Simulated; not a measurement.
# Cd2SeS (P3m1): further runs

Aim: see how the results for Cd2SeS move with the level of theory and the settings. Levels: r2SCAN, r2SCAN+D3(BJ), r2SCAN+D3(BJ)-ATM, r2SCAN+D4, r2SCAN+rVV10. Tasks: relaxation of cell and atoms.

Program: an electronic-structure code. These are calculated values, not measurements. Logs are shortened: lines on timing, memory, paths and dates and some standing lists are left out, and cuts for length are marked.

### 1 Starting point

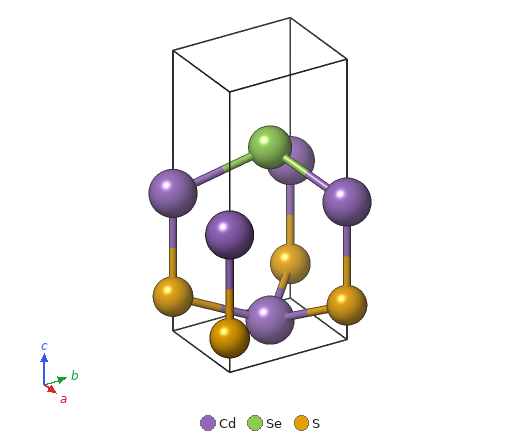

The structure, seen slightly off an axis (cadmium purple, selenium green, sulfur amber).

The cell comes from a database or a generator and needn't be the stable form of this composition.

### 2 Relaxation of cell and atoms, r2SCAN

The input, input.yaml:

```yaml
crystal:
  lattice:
    - [4.2976524075, 0.0, 0.0]
    - [-2.1488262038, 3.7218761616, 0.0]
    - [0.0, 0.0, 7.0078730001]
  atoms:
    - { symbol: Cd, position: [0.3333333333, 0.6666666667, 0.009644] }
    - { symbol: Cd, position: [0.0, 0.0, 0.490227] }
    - { symbol: Se, position: [0.3333333333, 0.6666666667, 0.625746] }
    - { symbol: S, position: [0.0, 0.0, 0.122382] }
hamiltonian:
  xc: r2scan
  pseudopotentials: { kind: paw }
kpoints:
  mp_grid: { grid: [7, 7, 4] }
scf:
  occupations: { method: fermi_dirac, width: 0.05 }
output:
  forces: true
  stress: true
  eigenvalues: true
relax:
  f_tol: 0.01
  max_steps: 40
  cell: { stress_tol: 0.05 }
```

Potentials or basis: built-in PAW.

On the command line:

```
> dft run input.yaml --threads 2 --pin off --max-ram 5632MiB --backend cpu --events-out ev --progress --plain --runs-dir out
```

Output:

```text
Warning: RAYON_NUM_THREADS=2 ignored (pool sized by the plan → 2); use --threads N
Engine: dft, x86_64-unknown-linux-gnu
Pseudopotentials: kind: paw
Pseudopotential: Cd, paw, valence charge 20, recommended cutoff 500 eV (meta_gga), Cd.paw
Pseudopotential: Se, paw, valence charge 16, recommended cutoff 500 eV (meta_gga), Se.paw
Pseudopotential: S, paw, valence charge 6, recommended cutoff 500 eV (meta_gga), S.paw
Functional definition: r2SCAN
  parameter k0 = 0.174
  parameter k1 = 0.065
  parameter a1 = 4.9479
  exchange = r2scan_x(k0 = k0, k1 = k1, a1 = a1)
  correlation = r2scan_c
Crystal: 4 atoms, lattice volume = 112.093 Å³
Basis set: ecut = 500 eV, 2803 PW (Γ), exchange–correlation on 128×128×216 points (64 copies of the dense FFT grid, shifted against one another)
Bands: 38, of which v1, the nominal top of the filled ones, is band 31 counted from 1 (30 counted from 0)
Symmetry: 6 space group operations
Space group: P3m1 (ITA 156), of the structure as read, at distance tolerance 4.8e-5 Å
k-points: 28 of 196 (time reversal used)
Non-local potential: Cd, projectors of the file, l = 0: 3, l = 1: 2, l = 2: 2, l = 3: 1
Non-local potential: Se, projectors of the file, l = 0: 2, l = 1: 2, l = 2: 3, l = 3: 1
Non-local potential: S, projectors of the file, l = 0: 2, l = 1: 2, l = 2: 2
PAW form: soft (Blöchl's): semilocal exchange-correlation on the pseudo side does not see the compensation charge
PAW frozen core: Cd, regenerated for the run's functional (the file was generated under x = pbe(κ = 0.804, μ = 0.2195149727645171), c = pbe(β = 0.06672455060314922))
PAW frozen core: Se, regenerated for the run's functional (the file was generated under x = pbe(κ = 0.804, μ = 0.2195149727645171), c = pbe(β = 0.06672455060314922))
PAW frozen core: S, regenerated for the run's functional (the file was generated under x = pbe(κ = 0.804, μ = 0.2195149727645171), c = pbe(β = 0.06672455060314922))
PAW one-centre angular grid: Cd, 590 points (default); XC on 160 Gauss nodes
PAW one-centre angular grid: Se, 590 points (default); XC on 160 Gauss nodes
PAW one-centre angular grid: S, 302 points (default); XC on 160 Gauss nodes
Initial density: superposition of atomic densities (neutral atoms: chi_scale 0, normalization atom), corrected by the library's trained network
Initial wavefunctions: pseudopotential atomic-orbital guess
Functional: x = r2scan, c = r2scan; τ floored in thin density (d = 2e-4 eV/Å³)
SCF iter   1: F=—  HF=-22923.382491 eV  |F-HF|=—  |Δ(HF+E_count)|=         —  Δρ=5.54e-3  dr2=2.15e-2  dr2_τ=3.03e-2  ethr=1.77e-3  ⟨swp⟩=6.5  Hψ=4152  notcnv=0  defer=5
preconditioner: auto → Resta (q_TF=auto, 2.472 Å⁻¹)  ε∞=3.9  [insulator: Δε(μ)=1.168 eV  Ē_g=12.369 eV  σ=0.050 eV  W_gap=1.00  n_scr=34 (ndim 8)  ℏωp=21.0 eV  f_vac=0.185  D(μ)=0.00/eV (n_scr^D=0)  ε∞_Penn≈3.9]
SCF iter   2: F=—  HF=-22923.397748 eV  |F-HF|=—  |Δ(HF+E_count)|=   1.53e-2  Δρ=3.08e-3  dr2=5.25e-3  dr2_τ=9.79e-4  ethr=3.46e-5  ⟨swp⟩=2.0  Hψ=2056  notcnv=0  defer=65
SCF iter   3: F=—  HF=-22923.399787 eV  |F-HF|=—  |Δ(HF+E_count)|=   2.04e-3  Δρ=8.90e-4  dr2=7.07e-4  dr2_τ=5.16e-5  ethr=8.46e-6  ⟨swp⟩=2.2  Hψ=1843  notcnv=0  defer=65
SCF iter   4: F=—  HF=-22923.400023 eV  |F-HF|=—  |Δ(HF+E_count)|=   2.36e-4  Δρ=1.88e-4  dr2=3.89e-5  dr2_τ=3.49e-6  ethr=1.14e-6  ⟨swp⟩=2.0  Hψ=1643  notcnv=0  defer=65
SCF iter   5: F=—  HF=-22923.400059 eV  |F-HF|=—  |Δ(HF+E_count)|=   3.60e-5  Δρ=7.57e-5  dr2=8.14e-6  dr2_τ=1.81e-7  ethr=6.28e-8  ⟨swp⟩=2.0  Hψ=1643  notcnv=0  defer=65
SCF iter   6: F=—  HF=-22923.400065 eV  |F-HF|=—  |Δ(HF+E_count)|=   5.31e-6  Δρ=2.60e-5  dr2=6.45e-7  dr2_τ=3.50e-8  ethr=1.31e-8  ⟨swp⟩=2.0  Hψ=1503  notcnv=0  defer=65
SCF iter   7: F=-22923.400065 eV  HF=-22923.400065 eV  |F-HF|=3.56e-8  |Δ(HF+E_count)|=   1.53e-7  Δρ=6.23e-6  dr2=5.83e-8  dr2_τ=2.60e-9  ethr=1.61e-10  ⟨swp⟩=8.9  Hψ=4704  notcnv=0
SCF 1 converged in 7 iterations: F = -22923.400065 eV  dr2 = 5.83e-8
relax step   1: F+E_penalty+E_count = -22923.40006493 eV  Δ(F+E_penalty+E_count) = +0.000e0 eV  max|allowed force component| = 2.465e-2 eV/Å  Δτ_max = 0.0000 Å  P = -1.737 GPa  Ω = 112.093 Å³  (7 SCF iters, dr2 threshold 1.00e-7 eV, accepted)
Crystal: 4 atoms, lattice volume = 107.116 Å³
Basis set: ecut = 500 eV, 2731 PW (Γ), exchange–correlation on 128×128×216 points (64 copies of the dense FFT grid, shifted against one another)
Initial density: handed on by an earlier stage of this run
Initial wavefunctions: those handed on with the density
iter 1 solved again at ethr=1.11e-5 eV; its pass at ethr=3.10e-3 eV (dr2=6.88e-3 eV) is discarded
SCF iter   1: F=—  HF=-22923.281949 eV  |F-HF|=—  |Δ(HF+E_count)|=         —  Δρ=2.20e-3  dr2=6.92e-3  dr2_τ=1.05e-1  ethr=1.11e-5  ⟨swp⟩=1.6  Hψ=4870  notcnv=0
preconditioner: auto → Resta (q_TF=auto, 2.491 Å⁻¹)  ε∞=3.9  [insulator: Δε(μ)=1.154 eV  Ē_g=12.550 eV  σ=0.050 eV  W_gap=1.00  n_scr=22 (ndim 8)  ℏωp=21.5 eV  f_vac=0.163  D(μ)=0.00/eV (n_scr^D=0)  ε∞_Penn≈3.9]
SCF iter   2: F=—  HF=-22923.419642 eV  |F-HF|=—  |Δ(HF+E_count)|=   1.38e-1  Δρ=1.11e-3  dr2=1.88e-3  dr2_τ=1.46e-4  ethr=1.11e-5  ⟨swp⟩=2.9  Hψ=2235  notcnv=0
SCF iter   3: F=—  HF=-22923.419333 eV  |F-HF|=—  |Δ(HF+E_count)|=   3.09e-4  Δρ=6.20e-4  dr2=5.75e-4  dr2_τ=1.53e-5  ethr=3.03e-6  ⟨swp⟩=2.4  Hψ=1727  notcnv=0
SCF iter   4: F=—  HF=-22923.419290 eV  |F-HF|=—  |Δ(HF+E_count)|=   4.28e-5  Δρ=1.38e-4  dr2=3.52e-5  dr2_τ=1.29e-6  ethr=9.28e-7  ⟨swp⟩=2.0  Hψ=1560  notcnv=0
SCF iter   5: F=—  HF=-22923.419292 eV  |F-HF|=—  |Δ(HF+E_count)|=   1.67e-6  Δρ=6.66e-5  dr2=5.21e-6  dr2_τ=2.87e-7  ethr=5.68e-8  ⟨swp⟩=2.0  Hψ=1708  notcnv=0
SCF iter   6: F=—  HF=-22923.419293 eV  |F-HF|=—  |Δ(HF+E_count)|=   1.32e-6  Δρ=3.79e-5  dr2=1.38e-6  dr2_τ=4.87e-8  ethr=8.40e-9  ⟨swp⟩=2.0  Hψ=1708  notcnv=0
SCF iter   7: F=-22923.419293 eV  HF=-22923.419294 eV  |F-HF|=9.56e-8  |Δ(HF+E_count)|=   3.57e-7  Δρ=1.29e-5  dr2=2.62e-7  dr2_τ=1.30e-8  ethr=6.45e-10  ⟨swp⟩=5.4  Hψ=4186  notcnv=0
SCF 2 converged in 7 iterations: F = -22923.419293 eV  dr2 = 2.62e-7
relax step   2: F+E_penalty+E_count = -22923.41929343 eV  Δ(F+E_penalty+E_count) = -1.923e-2 eV  max|allowed force component| = 6.749e-2 eV/Å  Δτ_max = 0.0072 Å  P = +0.670 GPa  Ω = 107.116 Å³  energy of the carried Pulay correction = +1.320e-3 eV  (7 SCF iters, dr2 threshold 4.00e-7 eV, accepted)
Crystal: 4 atoms, lattice volume = 108.440 Å³
Basis set: ecut = 500 eV, 2767 PW (Γ), exchange–correlation on 128×128×216 points (64 copies of the dense FFT grid, shifted against one another)
iter 1 solved again at ethr=2.33e-6 eV; its pass at ethr=3.10e-3 eV (dr2=1.45e-3 eV) is discarded
SCF iter   1: F=—  HF=-22923.405616 eV  |F-HF|=—  |Δ(HF+E_count)|=         —  Δρ=1.02e-3  dr2=1.48e-3  dr2_τ=2.36e-2  ethr=2.33e-6  ⟨swp⟩=2.0  Hψ=4929  notcnv=0
preconditioner: auto → Resta (q_TF=auto, 2.486 Å⁻¹)  ε∞=4.0  [insulator: Δε(μ)=1.247 eV  Ē_g=12.453 eV  σ=0.050 eV  W_gap=1.00  n_scr=22 (ndim 8)  ℏωp=21.4 eV  f_vac=0.175  D(μ)=0.00/eV (n_scr^D=0)  ε∞_Penn≈4.0]
SCF iter   2: F=—  HF=-22923.422029 eV  |F-HF|=—  |Δ(HF+E_count)|=   1.64e-2  Δρ=4.35e-4  dr2=2.30e-4  dr2_τ=2.65e-5  ethr=2.33e-6  ⟨swp⟩=2.0  Hψ=2128  notcnv=0
SCF iter   3: F=—  HF=-22923.422041 eV  |F-HF|=—  |Δ(HF+E_count)|=   1.17e-5  Δρ=2.37e-4  dr2=7.56e-5  dr2_τ=3.86e-6  ethr=3.70e-7  ⟨swp⟩=2.2  Hψ=1909  notcnv=0
SCF iter   4: F=—  HF=-22923.422040 eV  |F-HF|=—  |Δ(HF+E_count)|=   3.84e-7  Δρ=6.43e-5  dr2=8.87e-6  dr2_τ=2.82e-7  ethr=1.22e-7  ⟨swp⟩=2.0  Hψ=1209  notcnv=0
SCF iter   5: F=—  HF=-22923.422040 eV  |F-HF|=—  |Δ(HF+E_count)|=   2.00e-7  Δρ=1.94e-5  dr2=7.08e-7  dr2_τ=5.31e-8  ethr=1.43e-8  ⟨swp⟩=2.0  Hψ=1708  notcnv=0
SCF iter   6: F=-22923.422040 eV  HF=-22923.422040 eV  |F-HF|=1.63e-8  |Δ(HF+E_count)|=   1.18e-7  Δρ=9.81e-6  dr2=9.89e-8  dr2_τ=3.95e-9  ethr=6.45e-10  ⟨swp⟩=5.4  Hψ=4073  notcnv=0
SCF 3 converged in 6 iterations: F = -22923.422040 eV  dr2 = 9.89e-8
relax step   3: F+E_penalty+E_count = -22923.42204014 eV  Δ(F+E_penalty+E_count) = -2.747e-3 eV  max|allowed force component| = 3.607e-3 eV/Å  Δτ_max = 0.0077 Å  P = -0.038 GPa  Ω = 108.440 Å³  energy of the carried Pulay correction = +9.628e-4 eV  (6 SCF iters, dr2 threshold 4.00e-7 eV, accepted)
Initial wavefunctions: pseudopotential atomic-orbital guess (no wavefunctions were taken with the density)
iter 1 solved again at ethr=7.92e-8 eV; its pass at ethr=3.10e-3 eV (dr2=4.91e-5 eV) is discarded
SCF iter   1: F=—  HF=-22923.421174 eV  |F-HF|=—  |Δ(HF+E_count)|=         —  Δρ=5.09e-5  dr2=4.26e-7  dr2_τ=4.41e-6  ethr=7.92e-8  ⟨swp⟩=3.0  Hψ=6926  notcnv=0
preconditioner: auto → Resta (q_TF=auto, 2.486 Å⁻¹)  ε∞=3.9  [insulator: Δε(μ)=1.214 eV  Ē_g=12.462 eV  σ=0.050 eV  W_gap=1.00  n_scr=22 (ndim 8)  ℏωp=21.4 eV  f_vac=0.174  D(μ)=0.00/eV (n_scr^D=0)  ε∞_Penn≈3.9]
SCF iter   2: F=—  HF=-22923.421182 eV  |F-HF|=—  |Δ(HF+E_count)|=   8.23e-6  Δρ=2.57e-5  dr2=1.17e-7  dr2_τ=1.05e-7  ethr=6.88e-10  ⟨swp⟩=2.0  Hψ=1924  notcnv=0
SCF iter   3: F=—  HF=-22923.421182 eV  |F-HF|=—  |Δ(HF+E_count)|=   2.53e-7  Δρ=4.13e-6  dr2=9.48e-9  dr2_τ=2.87e-9  ethr=1.88e-10  ⟨swp⟩=2.0  Hψ=1529  notcnv=0
SCF iter   4: F=—  HF=-22923.421182 eV  |F-HF|=—  |Δ(HF+E_count)|=   7.43e-9  Δρ=9.65e-7  dr2=1.89e-9  dr2_τ=3.70e-11  ethr=1.53e-11  ⟨swp⟩=2.0  Hψ=1712  notcnv=0
SCF iter   5: F=—  HF=-22923.421182 eV  |F-HF|=—  |Δ(HF+E_count)|=   1.15e-9  Δρ=4.94e-7  dr2=2.05e-10  dr2_τ=3.74e-11  ethr=3.04e-12  ⟨swp⟩=2.0  Hψ=1708  notcnv=0
SCF iter   6: F=-22923.421182 eV  HF=-22923.421182 eV  |F-HF|=2.18e-11  |Δ(HF+E_count)|=  5.09e-11  Δρ=1.91e-7  dr2=2.61e-11  dr2_τ=4.86e-12  ethr=1.00e-12  ⟨swp⟩=4.2  Hψ=3543  notcnv=0
SCF 4 converged in 6 iterations: F = -22923.421182 eV  dr2 = 2.61e-11
relax step   4: F+E_penalty+E_count = -22923.42118234 eV  Δ(F+E_penalty+E_count) = +8.578e-4 eV  max|allowed force component| = 3.605e-3 eV/Å  Δτ_max = 0.0000 Å  P = -0.045 GPa  Ω = 108.440 Å³  stress off target by 4.71e-2 GPa  SCF on the basis re-selected at this cell (its energy is not comparable with the rows above)  (6 SCF iters)
basis re-selected at this cell: Δ(F+E_penalty+E_count) = +8.578e-4 eV, ΔP = -0.008 GPa vs the last step (what re-selecting the basis moved, of the pressure what is left beyond the Pulay correction that the steps carried, after the strain that the cell walked since its last selection, with what the two solves' SCF thresholds leave and, on support functions, any second-order correction that the steps lacked; it is no measure of the basis error at this ecutwfc). This SCF's stress stands 4.71e-2 GPa from its target on what of the cell is left free (relax.cell.stress_tol is 5.00e-2 GPa) and its largest allowed force component is 3.60e-3 eV/Å (relax.f_tol is 1.00e-2 eV/Å): within both
SCF converged after 6 iterations
Free energy (F): -22923.421182 eV
Harris-Foulkes:  -22923.421182 eV  (|F-HF|=2.18e-11)
Internal energy: -22923.421182 eV  (E = F + TS)
E sigma→0 (E₀):  -22923.421182 eV
Entropy (-TS):   -0.000000 eV (-0.000 meV/atom)
Fermi energy:    7.332953 eV
--- Per-component energies (eV) ---
  E_band       = -1479.359578
  E_kinetic    = 1235.802251
  E_local      = -10689.273975  (includes V_loc(G=0)·N_el)
  E_nonlocal   = -497.556758
  E_hartree    = 5020.207675
  E_xc         = -526.409846
  E_vxc        = -691.587980  (∫ρ·V_xc dr)
  E_paw        = -10747.308539  (= ΣΔE_a)
  E_vpaw       = -921.391828  (= ΣTr[D̂ρ^β])
  E_aug_tail   = -0.000199  (compensation charges beyond the density's cutoff)
  E_vtau       = 44.233225  (kinetic-family band-sum trace: ∫τ·v_τ [+ j·A + Jᵃ·Aᵃ] dr)
  E_ewald      = -6715.877714
  E_core_change = -3.004078  (= ΣΔE_core)
  E_smearing   = -0.000000  (= −TS)
  E_closure    = 0.000000  (closes the sum)
  Σ components = -22923.421182   (vs F -22923.421182, Δ=0.00e0)
--- Forces (eV/Å), atoms counted from 1 ---
  atom   1  Cd     0.00000000    -0.00000000    -0.00269730
  atom   2  Cd    -0.00000000     0.00000000     0.00360445
  atom   3  Se     0.00000000    -0.00000000     0.00264308
  atom   4  S      0.00000000     0.00000000    -0.00355110
  max |Σ_I F_I| component: 8.71e-7 eV/Å
--- Stress (GPa, compression-positive) ---
       -0.047065       0.000000       0.000000
       -0.000000      -0.047065       0.000000
        0.000000       0.000000      -0.041465
  P = ⅓ Tr σ = -0.0452 GPa (-0.452 kbar)
--- Band table (eV; the first three rows and the last of 28) ---
  k-point 0: bands = ["-97.6798", "-97.5687", "-57.8517", "-57.8375", "-57.8375", "-57.7341", "-57.7341", "-57.7211", "-40.5133", "-40.5087", "-40.5087", "-40.5001", "-40.5001", "-6.2026", "-5.8125", "-1.4513", "-1.4513", "-1.4240", "-1.3010", "-1.3010", "-1.0774", "-1.0774", "-0.9537", "-0.9537", "-0.6819", "2.3074", "5.7443", "5.7443", "6.5128", "6.6968", "6.6968", "7.9111", "9.5641", "13.2686", "13.2686", "13.5950", "14.4211", "14.4211"]
  k-point 1: bands = ["-97.6798", "-97.5687", "-57.8517", "-57.8375", "-57.8375", "-57.7341", "-57.7341", "-57.7211", "-40.5133", "-40.5087", "-40.5087", "-40.5001", "-40.5001", "-6.1452", "-5.8674", "-1.4483", "-1.4483", "-1.3783", "-1.3097", "-1.3097", "-1.0690", "-1.0690", "-0.9573", "-0.9573", "-0.8897", "2.8536", "5.5159", "5.8147", "5.8147", "6.6134", "6.6134", "8.7908", "9.6599", "13.0648", "13.3353", "13.3353", "14.0231", "14.1283"]
  k-point 2: bands = ["-97.6798", "-97.5687", "-57.8517", "-57.8375", "-57.8375", "-57.7341", "-57.7341", "-57.7211", "-40.5133", "-40.5087", "-40.5087", "-40.5001", "-40.5001", "-6.0248", "-5.9856", "-1.4447", "-1.4447", "-1.3187", "-1.3187", "-1.2484", "-1.1572", "-1.0601", "-1.0601", "-0.9616", "-0.9616", "3.9928", "4.1809", "5.9035", "5.9035", "6.5116", "6.5116", "9.4328", "9.7849", "12.7545", "13.2781", "13.5321", "13.5321", "13.7363"]
  k-point 27: bands = ["-97.6798", "-97.5687", "-57.8516", "-57.8378", "-57.8377", "-57.7344", "-57.7343", "-57.7211", "-40.5132", "-40.5088", "-40.5087", "-40.5001", "-40.5001", "-5.7665", "-5.6946", "-1.2975", "-1.2873", "-1.2439", "-1.1928", "-1.0885", "-1.0774", "-1.0139", "-0.9779", "-0.5855", "-0.5765", "2.5757", "2.7553", "4.1575", "4.5417", "5.3435", "5.5971", "10.9994", "11.0603", "12.5787", "12.8311", "13.2631", "13.7985", "15.3159"]
--- Relaxed structure (3 steps of the walk, 3 accepted, 1 SCFs on fresh bases) ---
  F+E_penalty+E_count = -22923.42118234 eV   max|allowed force component| = 3.605e-3 eV/Å   (the final SCF, on the basis selected at the relaxed cell)
  cell:  # Å, volume = 108.4399 Å³
    - [4.250643507241929, 2.8551711301383114e-11, 2.0599651629529656e-33]
    - [-2.1253217536456908, 3.6811652596886177, 6.022873974652629e-35]
    - [3.359037185328804e-33, 2.0527449465898246e-33, 6.930250715708757]
  atoms:
    - { symbol: Cd, position: [0.3333333333333333, 0.6666666666666666, 0.010594473917670936] }
    - { symbol: Cd, position: [-5.2310390920165465e-34, -2.775557561562891e-17, 0.48931233491584647] }
    - { symbol: Se, position: [0.3333333333333333, 0.6666666666666666, 0.6263924137855917] }
    - { symbol: S, position: [6.032871541492326e-33, -2.7755575615628907e-17, 0.12169977738089087] }
```

Run time: 14 s. Hardware: 2 threads of AMD EPYC 9R45 (Zen 5), shared host; peak memory 0.7 GiB.

What came out:

* Free energy: -22923.4212 eV
* Relaxed volume: 27.11 Å³/atom
* Relaxed cell: a = 4.251 Å, b = 4.251 Å, c = 6.930 Å, α = 90.00°, β = 90.00°, γ = 120.00°
* Space group after relaxing (to 0.05 Å): P3m1 (No. 156)
* Energy gained by relaxing: 5.3 meV/atom
* Ionic steps: 4
* Pressure after relaxing: 0.0 GPa
* Largest force after relaxing: 0.004 eV/Å
* Band gap on the k mesh: 1.21 eV, direct

Forces in eV/Å, atoms in the order of the input:
```
Cd   0.000  0.000 -0.003
Cd   0.000  0.000  0.004
Se   0.000  0.000  0.003
S    0.000  0.000 -0.004
```

The path:
```
step  energy change (eV)  largest force (eV/Å)  volume (Å³)
   1              0.0000                0.0246       112.09
   2             -0.0192                0.0675       107.12
   3             -0.0220                0.0036       108.44
   4             -0.0211                0.0036       108.44
```

Final structure:
```
CELL_PARAMETERS angstrom
4.25064 0.00000 0.00000
-2.12532 3.68117 0.00000
0.00000 0.00000 6.93025
ATOMIC_POSITIONS crystal
Cd 0.33333 0.66667 0.01059
Cd 0.00000 0.00000 0.48931
Se 0.33333 0.66667 0.62639
S 0.00000 0.00000 0.12170
```

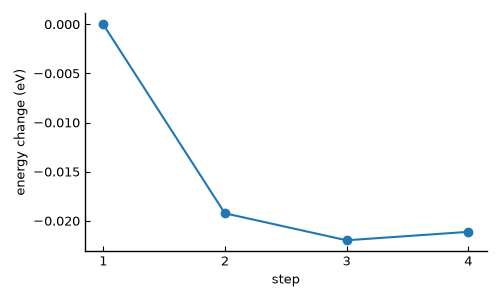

Energy along the run.

Caveat: odd divisions of the mesh miss points on the zone boundary, where band edges often lie, so the gap on the mesh can be too wide; the plane-wave basis is chosen anew once the cell has moved, so the energies of steps on either side of that aren't comparable; the PAW data sets come from PBE, with cores solved anew for the run's functional, which leaves a small shift of forces and pressure. r2SCAN opens gaps a little over a GGA but as a rule still falls short of measured ones.

(Continued in part 2 of 2.)
